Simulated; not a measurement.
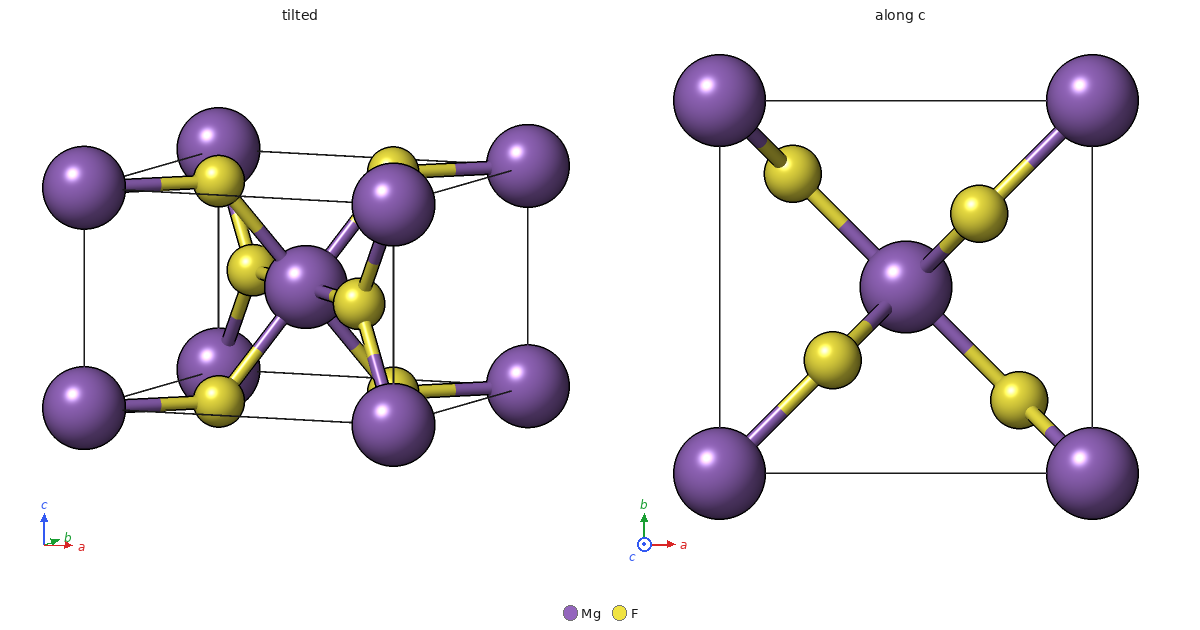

This ball-and-stick model is shown slightly off an axis and along the c axis. The box is the conventional unit cell; atoms on or close to its faces, edges and corners are drawn wherever they repeat. Cell: a = 4.70 Å, b = 4.70 Å, c = 3.09 Å, α = 90.00°, β = 90.00°, γ = 90.00°.

The structure comes from a structure as deposited in the Crystallography Open Database. Earlier steps of the study, as a rule a relaxation of our own, may have changed the cell and positions, so they can lie some per cent off the listed ones. A calculation with the program used it as input.

**What can be read from this drawing?**

The stoichiometry is MgF₂. It belongs to space group P4_2/mnm (No. 136) and has a primitive tetragonal lattice. The arrangement is known as rutile. In the cell are 2 Mg, 4 F, which makes 2 formula units. Mg is coordinated by six F in a distorted octahedral arrangement at about 2.0 Å. F is coordinated by three Mg at about 2.0 Å. The bonds build a three-dimensional framework.

The calculation used an electronic-structure code, DFT PBE, scalar-relativistic, plane waves, PAW, with a basis cut at 420 eV, Brillouin-zone sampling on a 6×6×10 mesh, Gaussian smearing of 0.05 eV, no spin polarisation.

**What is the band gap, if any?**

An insulator at this level, with a gap of 6.84 eV, direct.

**How charged are the atoms, by the Bader scheme?**

Mg +1.78 e; F -0.89 e.

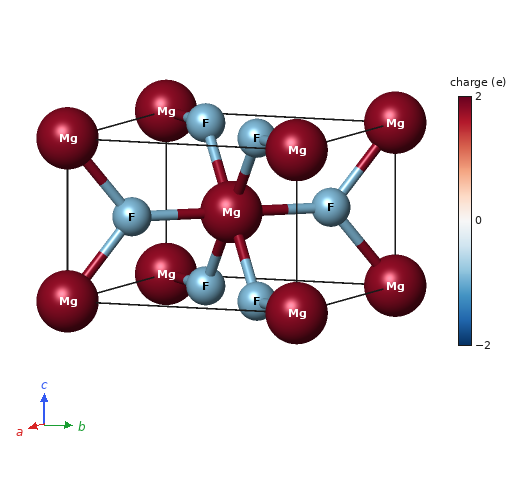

The atoms coloured by those charges. The run's cell of 6 atoms is drawn.

**Has the structure come to rest?**

Yes. All forces vanish to within 0.01 eV/Å. The pressure is 0.0 GPa, close to zero.

Timing: the PBE single point behind this (6 atoms in its input) took 12 s (wall time) on 4 threads of Arm Neoverse V2, with a peak memory of 0.45 GiB. The command was `dft run input.yaml --threads 4 --pin off --max-ram 7168MiB --backend cpu --events-out ev --progress --plain --runs-dir out`. The host was shared, so the time is rough. The program was a development build.
